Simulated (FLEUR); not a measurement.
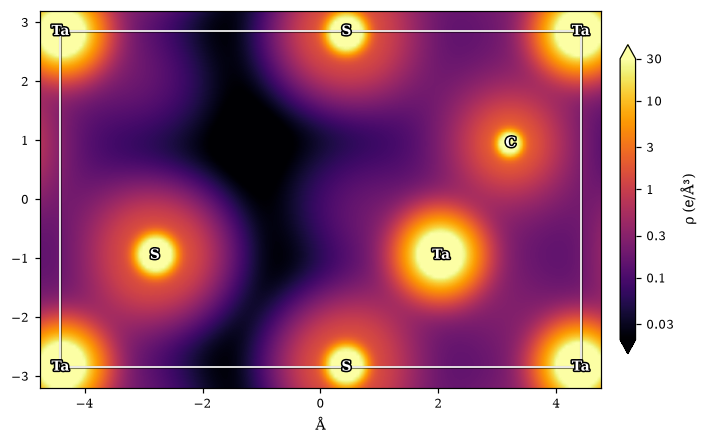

Figure 1: Ta2CS2. Total electron density on the (110) plane of the conventional cell.

Space group P-3m1; a structure from a database of computed crystals, not necessarily the ambient phase.

These are results of FLEUR Kohn-Sham DFT of a periodic cell, PBE, all-electron (FLEUR), not measurements.

```
Ta S C
1.0
     3.28676    0.00000    0.00000
    -1.64338    2.84642    0.00000
     0.00000    0.00000    8.82369
Ta S C
2 2 1
Direct
  0.33333 0.66667 0.13417
  0.66667 0.33333 0.86583
  0.66667 0.33333 0.31588
  0.33333 0.66667 0.68412
  0.00000 0.00000 0.00000
```

What does the map show?

Answer.
- The plane passes through Ta, S and C nuclei.
- Ta–C (2.24 Å): the density is about 0.57 e/Å³ at the midpoint.
- Ta–S (2.48 Å): ρ at the midpoint is about 0.52 e/Å³.
- Ta–Ta (3.03 Å): the density is about 0.27 e/Å³ at the midpoint.
- Between the atoms the lowest density in this plane is 0.009 e/Å³.

Run time: the PBE single point behind this (5 atoms in its input) needed 17 min of wall time on one thread of Arm Neoverse V1. Command: `inpgen -f crystal.txt -profile fastHighL; fleur_MPI`. The host was shared with other jobs.
